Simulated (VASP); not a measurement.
# A series of single points on P

System: P (R-3m, 2 atoms in the cell).
Method: Kohn-Sham DFT of a periodic cell, PBE, VASP PAW PBE potentials, recommended, no spin polarisation (VASP 6.6.1).

The 7 runs differ only in the geometry, by an even scaling of the cell at fixed fractional positions. The structure derives from a Materials Project entry.

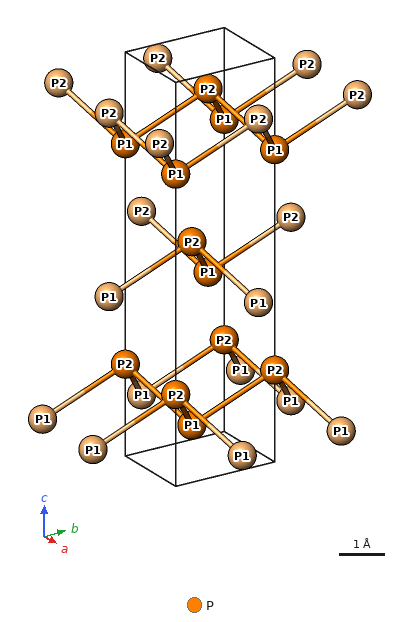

Figure 1. The structure of run 4 (ball-and-stick view of the cell 3 times as large as that of the calculation, set on its symmetry axes, seen slightly off an axis; neighbours outside the cell are drawn fainter; atoms are numbered from 1 in the order of the input).

## INCAR of run 4
```
SYSTEM = P
ALGO     = Normal         ! electronic algorithm
EDIFF    = 1E-7           ! SCF threshold, eV
ENCUT    = 520            ! plane-wave cutoff, eV
GGA      = PE             ! functional
ISIF     = 2              ! what is computed and relaxed
ISMEAR   = -1             ! smearing method
LASPH    = .TRUE.         ! aspherical terms in the spheres
LCHARG   = .FALSE.        ! write CHGCAR
LREAL    = .FALSE.        ! projectors in reciprocal space
LWAVE    = .FALSE.        ! write WAVECAR
NBANDS   = 12             ! bands
NELM     = 100            ! most SCF steps
PREC     = Accurate       ! precision mode
SIGMA    = 0.05           ! smearing width, eV
```

## KPOINTS of run 4
```
k-points
0
G
  9 9 9
  0 0 0
```

## POSCAR of run 4
```
P
1.0
    1.7257251780      0.9963478961      3.1296800121
   -1.7257251780      0.9963478961      3.1296800121
    0.0000000000     -1.9926957921      3.1296800121
P
2
Direct
    0.7729197500      0.7729197500      0.7729197500
    0.2270802500      0.2270802500      0.2270802500
```

Command:
```bash
cat potpaw_PBE.64/P/POTCAR > POTCAR
mpirun -np 1 vasp_std > vasp.out
```

Lattice vectors (Å) and fractional positions of run 4:
```
   1.725725    0.996348    3.129680
  -1.725725    0.996348    3.129680
   0.000000   -1.992696    3.129680
P   0.772920  0.772920  0.772920
P   0.227080  0.227080  0.227080
```

Run 6 has the same physical settings and fractional positions; its lattice vectors (Å) are:
```
   1.748435    1.009459    3.170865
  -1.748435    1.009459    3.170865
   0.000000   -2.018918    3.170865
```

## Results, with one run withheld

| run | volume per atom (Å³) | free energy per atom, from the lowest run given (meV) | pressure (GPa) |
| --- | --- | --- | --- |
| 1 | 15.175 | 28.36 | 7.80 |
| 2 | 15.498 | 15.05 | 5.41 |
| 3 | 15.821 | 6.20 | 3.33 |
| 4 | 16.144 | 1.34 | 1.48 |
| 5 | 16.467 | 0.00 | −0.21 |
| 6 | 16.789 | ? | ? |
| 7 | 17.112 | 7.15 | −3.31 |

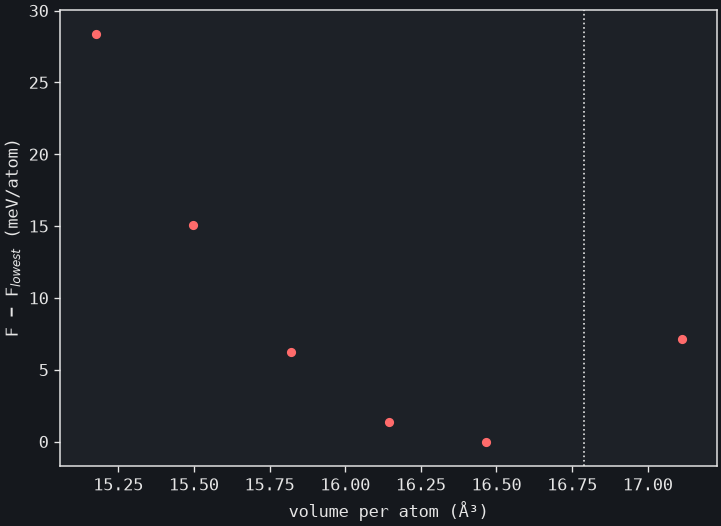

Figure 2. Free energy per atom of the runs given; the dotted line marks run 6.

What should run 6 give?

A cubic polynomial in V^(−2/3) (the Birch–Murnaghan form), fitted to the 6 runs given, misses them by at most 0.04 meV per atom. With x = V^(−2/3) − 0.15739 Å⁻², it reads F = 2.7937 + 2125.2 x + 4.0403e+05 x² − 3.9223e+05 x³ (meV per atom). At run 6 it gives 2.08 meV per atom, and the run itself gives 2.01. The slope of the fit gives a pressure −dF/dV of −1.79 GPa there, and the run prints −1.83 GPa. The fit has its minimum at 16.424 Å³ per atom, where V d²F/dV² gives 84.6 GPa. Cell shape and fractional positions are held, so this is the stiffness under even scaling; the relaxed bulk modulus wasn't computed.

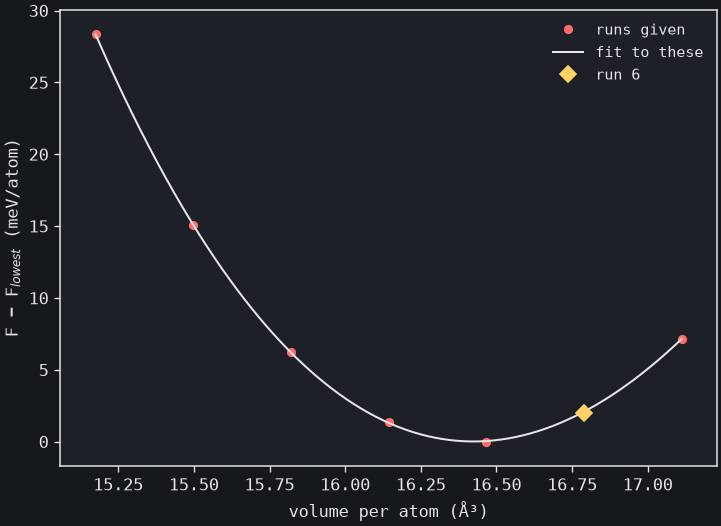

Figure 3. The fit and the withheld run.

## OSZICAR and lines of OUTCAR (run 6)
```
N       E                     dE             d eps       ncg     rms          rms(c)
DAV:   1     0.215769732192E+02    0.21577E+02   -0.44458E+03  2040   0.715E+02
DAV:   2    -0.949084684506E+01   -0.31068E+02   -0.29551E+02  2672   0.116E+02
DAV:   3    -0.106699819044E+02   -0.11791E+01   -0.11740E+01  2680   0.214E+01
DAV:   4    -0.106775797000E+02   -0.75978E-02   -0.75961E-02  2432   0.209E+00
DAV:   5    -0.106776462142E+02   -0.66514E-04   -0.66512E-04  2640   0.188E-01    0.655E+00
DAV:   6    -0.106613739436E+02    0.16272E-01   -0.56269E-03  2420   0.451E-01    0.390E+00
DAV:   7    -0.106529672417E+02    0.84067E-02   -0.12638E-02  2444   0.726E-01    0.101E-01
DAV:   8    -0.106531873381E+02   -0.22010E-03   -0.93277E-04  2452   0.200E-01    0.429E-02
DAV:   9    -0.106532137113E+02   -0.26373E-04   -0.48581E-05  2596   0.470E-02    0.303E-02
DAV:  10    -0.106532242252E+02   -0.10514E-04   -0.14158E-05  2388   0.246E-02    0.535E-03
DAV:  11    -0.106532246178E+02   -0.39255E-06   -0.50737E-07  2632   0.481E-03    0.183E-03
DAV:  12    -0.106532247948E+02   -0.17702E-06   -0.16644E-07  2344   0.249E-03    0.152E-03
DAV:  13    -0.106532247994E+02   -0.46143E-08   -0.65191E-09  1304   0.574E-04
   1 F= -.10653225E+02 E0= -.10652317E+02  d E =-.181625E-02
[... from OUTCAR:]
  free energy    TOTEN  =       -10.65322480 eV
  energy without entropy =      -10.65140855  energy(sigma->0) =      -10.65231668
 E-fermi :   8.4866     XC(G=0): -10.5791     alpha+bet :-13.1513
  free  energy   TOTEN  =       -10.6532247994 eV
  energy  without entropy=      -10.6514085537  energy(sigma->0) =      -10.65231668
```

Wall-clock times with 2 atoms in the input: PBE single point, 24 s; PBE equation of state (6 runs), 22 to 30 s each. They ran on one MPI rank of Intel Xeon Platinum 8488C (Sapphire Rapids). The times give a sense of scale, and aren't a controlled comparison. The hosts were shared, so the times are rough.
